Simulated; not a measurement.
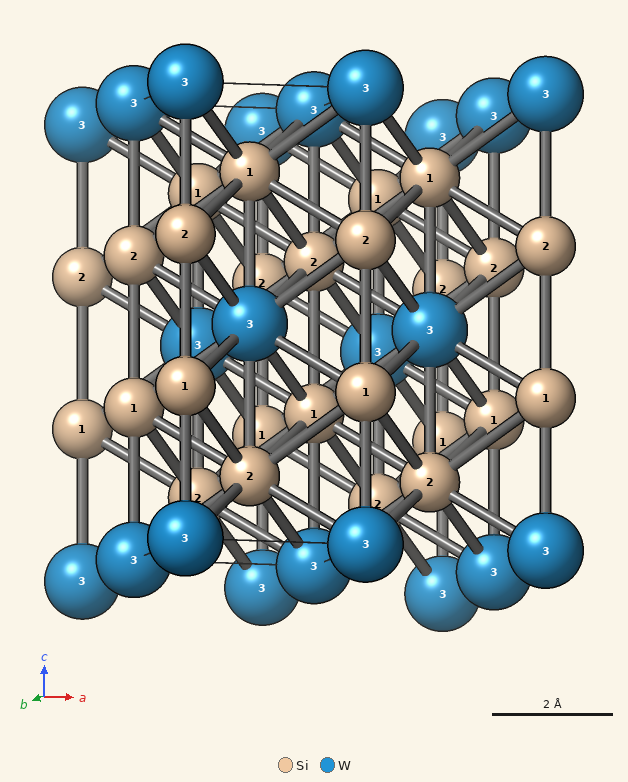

The structure (ball-and-stick view of the cell 2 times as large as that of the calculation, set on its symmetry axes, repeated 2 × 2 × 1, seen at an oblique angle; atoms are numbered from 1 in the order of the input). Near neighbours in the crystal (not all of them lie inside the picture): Si has 5 Si at 2.55 to 2.56 Å and 5 W at 2.55 to 2.56 Å; W has 10 Si at 2.55 to 2.56 Å.

## Run report: WSi2, phonon calculation

System: WSi2 (I4/mmm, 3 atoms in the cell).
Method: DFT PBEsol, scalar-relativistic, plane waves, PAW, no spin polarisation.

The structure derives from an entry of the Crystallography Open Database. It belongs to a series of runs on one base structure; here: zone-centre phonons at 18 GPa. Figures and captions count atoms from 1; the log counts them from 0 in places.

### The program's output
```
zone centre: on kpoints.mp_grid the ground state, and the responses unless they are solved on pairs of k-points, stand on 865 of the mesh's 5832 k-points, reduced under 4 symmetry operations, with k and −k counted as one. Each operation leaves every solved displacement unchanged or reverses it
Engine: dft, x86_64-unknown-linux-gnu
Pseudopotentials: kind: paw
Pseudopotential: Si, paw, valence charge 4, recommended cutoff 420 eV (normal), Si.paw
Pseudopotential: W, paw, valence charge 14, recommended cutoff 420 eV (normal), W.paw
Functional definition: PBEsol
  exchange = pbesol_x
  correlation = pbesol_c
Crystal: 3 atoms, lattice volume = 37.484 Å³
Basis set: ecut = 420 eV, 761 PW (Γ), exchange–correlation on 60×60×60 points (8 copies of the dense FFT grid, shifted against one another)
Bands: 15, of which v1, the nominal top of the filled ones, is band 11 counted from 1 (10 counted from 0)
Symmetry: 16 space group operations
k-points: 865 of 5832 (irreducible under 4 space group operations, time reversal used)
Non-local potential: Si, projectors of the file, l = 0: 2, l = 1: 2, l = 2: 2
Non-local potential: W, projectors of the file, l = 0: 3, l = 1: 2, l = 2: 2, l = 3: 1
PAW form: soft (Blöchl's): semilocal exchange-correlation on the pseudo side does not see the compensation charge
PAW frozen core: Si, regenerated for the run's functional, and the local potential with it (the file was generated under x = pbe(κ = 0.804, μ = 0.2195149727645171), c = pbe(β = 0.06672455060314922))
PAW frozen core: W, regenerated for the run's functional, and the local potential with it (the file was generated under x = pbe(κ = 0.804, μ = 0.2195149727645171), c = pbe(β = 0.06672455060314922))
PAW one-centre angular grid: Si, 110 points (default); XC on 64 Gauss nodes
PAW one-centre angular grid: W, 590 points (default); XC on 64 Gauss nodes
Initial density: superposition of atomic densities (neutral atoms: chi_scale 0, normalization atom), corrected by the library's trained network
Initial wavefunctions: pseudopotential atomic-orbital guess
Functional: x = pbesol(κ = 0.804, μ = 0.12345679012345678), c = pbesol(β = 0.046)
SCF iter   1: F=—  HF=-11500.770679 eV  |F-HF|=—  |Δ(HF+E_count)|=         —  Δρ=4.32e-3  dr2=4.30e-3  ethr=1.77e-3  ⟨swp⟩=5.0  Hψ=74345  notcnv=0
preconditioner: auto → Kerker (q_TF=auto, 2.496 Å⁻¹)  [metal: Δε(μ)=0.030 eV  Ē_g=8.645 eV  σ=0.150 eV  W_gap=0.05  n_scr=10 (ndim 8)  ℏωp=22.7 eV  f_vac=0.000  D(μ)=0.30/eV (n_scr^D=0)]
SCF iter   2: F=—  HF=-11500.770072 eV  |F-HF|=—  |Δ(HF+E_count)|=   6.07e-4  Δρ=2.36e-3  dr2=1.17e-3  ethr=1.96e-5  ⟨swp⟩=1.0  Hψ=19898  notcnv=0
SCF iter   3: F=—  HF=-11500.769902 eV  |F-HF|=—  |Δ(HF+E_count)|=   1.71e-4  Δρ=4.35e-4  dr2=6.50e-5  ethr=5.32e-6  ⟨swp⟩=2.1  Hψ=18632  notcnv=0
SCF iter   4: F=—  HF=-11500.769884 eV  |F-HF|=—  |Δ(HF+E_count)|=   1.77e-5  Δρ=7.44e-5  dr2=1.56e-6  ethr=2.96e-7  ⟨swp⟩=2.1  Hψ=17928  notcnv=0
SCF iter   5: F=—  HF=-11500.769884 eV  |F-HF|=—  |Δ(HF+E_count)|=   4.78e-7  Δρ=1.02e-5  dr2=3.96e-8  ethr=7.11e-9  ⟨swp⟩=2.0  Hψ=18698  notcnv=0
SCF iter   6: F=—  HF=-11500.769884 eV  |F-HF|=—  |Δ(HF+E_count)|=   5.42e-9  Δρ=9.69e-7  dr2=2.57e-10  ethr=1.80e-10  ⟨swp⟩=2.6  Hψ=18953  notcnv=0
SCF iter   7: F=-11500.769884 eV  HF=-11500.769884 eV  |F-HF|=1.82e-12  |Δ(HF+E_count)|=  2.18e-11  Δρ=1.42e-7  dr2=6.34e-12  ethr=1.00e-12  ⟨swp⟩=6.5  Hψ=60097  notcnv=0
SCF 1 converged in 7 iterations: F = -11500.769884 eV  dr2 = 6.34e-12
  greatest PAW one-centre occupation: 1.000 electrons in one spin orbital (limit 2), on the W atom at site 2 (counted from 0), in its partial waves of l = 0
```

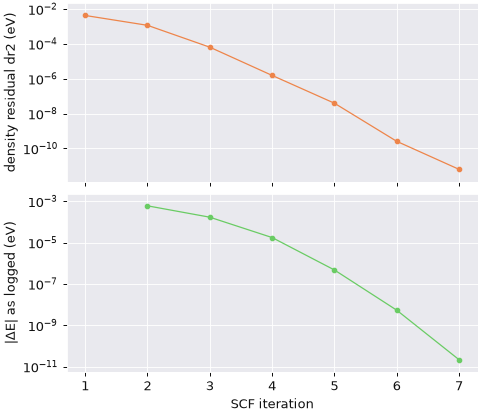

Convergence of the self-consistent field: density residual dr2 and size of the energy change against the SCF iteration. The residual falls at every step.

```
DFPT response loops at Γ: preconditioner auto → Kerker (q_TF=auto, 2.496 Å⁻¹) (partly filled bands, converged f_vac=0.000); β = 1.00, the filter's whole step (`scf.mixing.beta` (0.50) is not read by the response loops under this deck's `scf.mixing.preconditioner`; to damp them name `kerker` or `kerker_dos`, under which they read `scf.mixing.beta`, and type it under 1.00, their step now; both keys bind the ground state too); Broyden in place of MSR1
SCF converged after 7 iterations
Free energy (F): -11500.769884 eV
Harris-Foulkes:  -11500.769884 eV  (|F-HF|=1.82e-12)
Internal energy: -11500.745002 eV  (E = F + TS)
E sigma→0 (E₀):  -11500.757443 eV
Entropy (-TS):   -0.024882 eV (-8.294 meV/atom)
Fermi energy:    18.154526 eV
--- Per-component energies (eV) ---
  E_band       = -52.434009
  E_kinetic    = 549.576064
  E_local      = -898.483416  (includes V_loc(G=0)·N_el)
  E_nonlocal   = 54.772191
  E_hartree    = 358.975563
  E_xc         = -382.616664
  E_vxc        = -342.808113  (∫ρ·V_xc dr)
  E_paw        = -9434.931367  (= ΣΔE_a)
  E_vpaw       = -133.441751  (= ΣTr[D̂ρ^β])
  E_aug_tail   = -0.000042  (compensation charges beyond the density's cutoff)
  E_ewald      = -1748.322245
  E_core_change = 0.284913  (= ΣΔE_core)
  E_smearing   = -0.024882  (= −TS)
  E_closure    = 0.000000  (closes the sum)
  Σ components = -11500.769884   (vs F -11500.769884, Δ=0.00e0)
--- Band table (eV; the first three rows and the last of 865) ---
  k-point 0: bands = ["-55.4576", "-19.8506", "-19.7580", "-19.7580", "3.4069", "10.7793", "14.4074", "14.4149", "15.0798", "15.0798", "18.8770", "20.7235", "21.4017", "21.5774", "21.5774"]
  k-point 1: bands = ["-55.4569", "-19.8488", "-19.7670", "-19.7658", "3.5151", "10.8807", "13.9681", "14.4421", "14.7785", "15.5380", "18.3243", "21.1005", "21.2429", "21.6578", "21.7077"]
  k-point 2: bands = ["-55.4549", "-19.8437", "-19.7927", "-19.7883", "3.8346", "11.1683", "13.3870", "14.0766", "14.5483", "16.0879", "17.1346", "21.0388", "21.8708", "21.9081", "21.9670"]
  k-point 864: bands = ["-55.4574", "-19.8765", "-19.7596", "-19.7596", "5.8043", "6.6670", "13.8312", "15.2738", "17.3420", "17.3420", "17.5710", "17.5710", "19.0805", "22.8245", "23.9449"]
--- Phonons (Γ-DFPT): 4 representative perturbations + reference, on 865 of 5832 k-points (Σ response iterations 12) ---
  k mesh reduced under 4 symmetry operations, with k and −k counted as one. Each operation leaves every solved displacement unchanged or reverses it
  ASR residual: 2.497e-4 → 0.000e0 eV/Å²; symmetrization residual: 1.266e-6 eV/Å²
  ASR residual per site (eV/Å²): 3.04e-5 3.04e-5 2.50e-4
  Γ frequencies (cm⁻¹): 0.00 0.00 0.00 299.15 299.15 347.27 385.87 385.87 486.55
  non-analytic LO–TO correction: not included (Born effective charges unavailable; polar crystals: no LO–TO splitting at Γ)
```

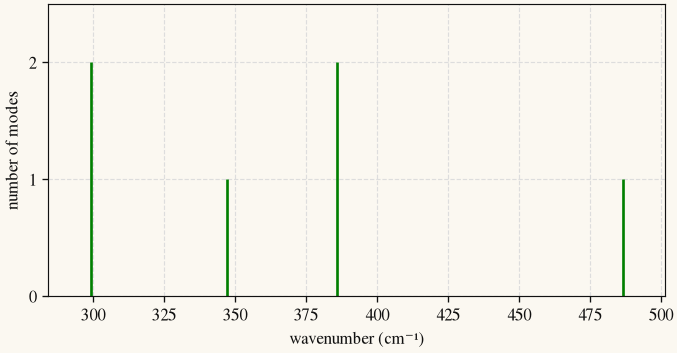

Optical phonons at the zone centre (no LO–TO term); neighbouring modes closer than 3 cm⁻¹ are counted in one stick. 6 modes from 299 to 487 cm⁻¹, none imaginary.

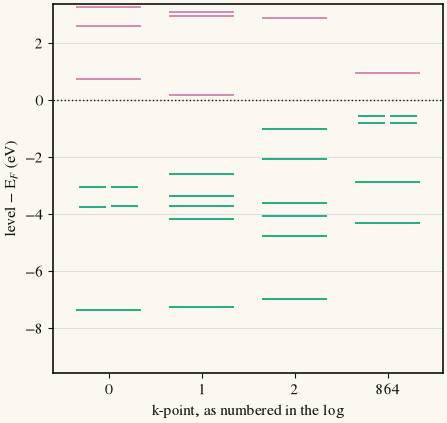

Kohn–Sham levels near the Fermi level (dotted) at the few k-points that the log prints; levels within 0.02 eV of each other stand side by side. The system is metallic on the full mesh.

This output came from the following input.

### Input file
```yaml
crystal:
  lattice:
    - [-1.5629915398, 1.5629915398, 3.8359839218]
    - [1.5629915398, -1.5629915398, 3.8359839218]
    - [1.5629915398, 1.5629915398, -3.8359839218]
  atoms:
    - { symbol: Si, position: [0.3334089076, 0.3334089076, 0.0] }
    - { symbol: Si, position: [0.6665910924, 0.6665910924, 0.0] }
    - { symbol: W, position: [0.0, 0.0, 0.0] }
basis:
  ecutwfc: 420
kpoints:
  mp_grid: { grid: [18, 18, 18] }
hamiltonian:
  xc: pbesol
scf:
  occupations: { method: fermi_dirac, width: 0.15 }
output:
  eigenvalues: true
phonons:
  method: dfpt
  eigenvectors: true
```

Launched with:
```bash
dft run input.yaml --threads 1 --pin off --max-ram 3072MiB --backend cpu --events-out ev --progress --plain --runs-dir out
```

### Summary

| quantity | value |
| --- | --- |
| outcome | converged |
| space group (tolerance 0.01 Å) | I4/mmm (139) |
| electrons treated | 22 |
| free energy | −11500.7699 eV |
| Fermi energy | 18.155 eV |
| gap on the k-point mesh | none (metallic) |
| hardware | 1 thread of Intel Xeon (Granite Rapids), 32 GiB of memory available, shared host |
| wall time | 2.3 min |
| peak memory | 1.7 GiB |

### Remarks

Results are sensitive to the k-point mesh. Spin–orbit coupling is left out, which matters for W.
